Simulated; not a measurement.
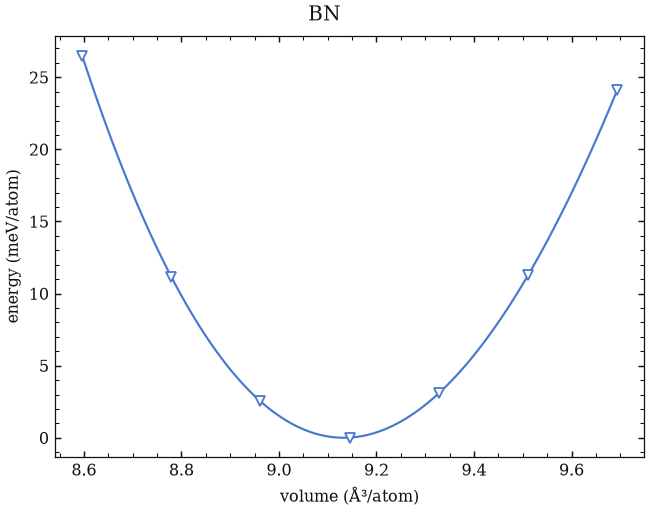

The picture above shows the energy against volume for BN, space group R3m (No. 160).

The given structure:
```
N B
1.0
     1.25112    0.72234    3.37293
    -1.25112    0.72234    3.37293
     0.00000   -1.44467    3.37293
N B
1 1
Direct
  0.66724 0.66724 0.66724
  0.00033 0.00033 0.00033
```

Method: plane-wave DFT, no spin polarisation; energies at scaled volumes of the given cell, shape and fractions fixed, counted from the fit's minimum, third-order Birch-Murnaghan fit. Level: r2SCAN.

```
       setting        value
        k mesh     12×12×12
   occupations  Fermi–Dirac
smearing width      0.05 eV
    potentials   built-in PAW
   wave cutoff       500 eV
density cutoff      2000 eV
```

From this curve and the settings, what does the calculation give for the pressure at the same points?

The pressure falls from 16.57 GPa at volume 8.5960 Å³/atom to −13.17 GPa at 9.6933 Å³/atom, and changes sign near 9.13 Å³/atom.

| volume (Å³/atom) | pressure (GPa) |
| --- | --- |
| 8.5960 | 16.57 |
| 8.7789 | 10.41 |
| 8.9618 | 4.80 |
| 9.1447 | −0.32 |
| 9.3276 | −5.00 |
| 9.5104 | −9.27 |
| 9.6933 | −13.17 |

Note: the atomic fractions, and in a volume scan the shape, are frozen while scaling, which makes layered, chain and framework solids too stiff.

Cost: the r2SCAN equation of state behind this (2 atoms in its input) needed 34 s of wall time on 2 threads of Intel Xeon Platinum 8259CL (Skylake/Cascade Lake). The host was shared with other jobs. The program was a development build.
